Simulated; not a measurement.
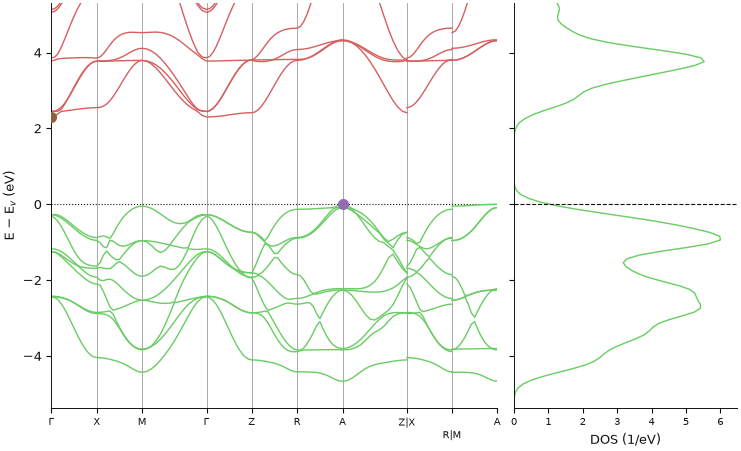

What does this figure show?

Band structure and density of states of BaTiO3, space group P4mm (No. 99), 5 atoms in the cell (a = 4.000 Å, c = 4.018 Å (tetragonal axes)). Computed with an electronic-structure code: PBE, Ti d U = 4 eV, built-in PAW, no spin polarisation, no spin-orbit coupling, 7×7×7 k mesh, 420 eV cutoff, Fermi-Dirac smearing of 0.05 eV. Energies are counted from the top of the valence band. The DOS curve is built from the levels of the k mesh with Gaussians 0.55 eV wide, which also blur the band edges; ripples of that width can come from the mesh.

The material is gapped. The gap along this path is 2.30 eV and indirect, from the valence-band top at A to the conduction-band bottom at Γ; the smallest direct gap is 2.58 eV, at Γ. At M the top valence band lies only 0.05 eV lower. The top valence level at A is a single band, not degenerate (spin aside). The next level lies only 0.09 eV lower. The top valence band spans 1.0 eV and the lowest conduction band 2.0 eV. The direct gaps are 3.92 eV at R, 2.58 eV at Γ and 4.32 eV at A.

The cell is at 4 GPa in this functional.

Cost: a run of the PBE+U band structure behind this (5 atoms in its input) took 36 s of wall time on 2 threads of Arm Neoverse N1, with a peak memory of 0.55 GiB. Launch command: `dft run input.yaml --threads 2 --pin off --max-ram 5632MiB --backend cpu --events-out ev --progress --plain --runs-dir out`. The host was shared, so the time is rough. The program was a development build.
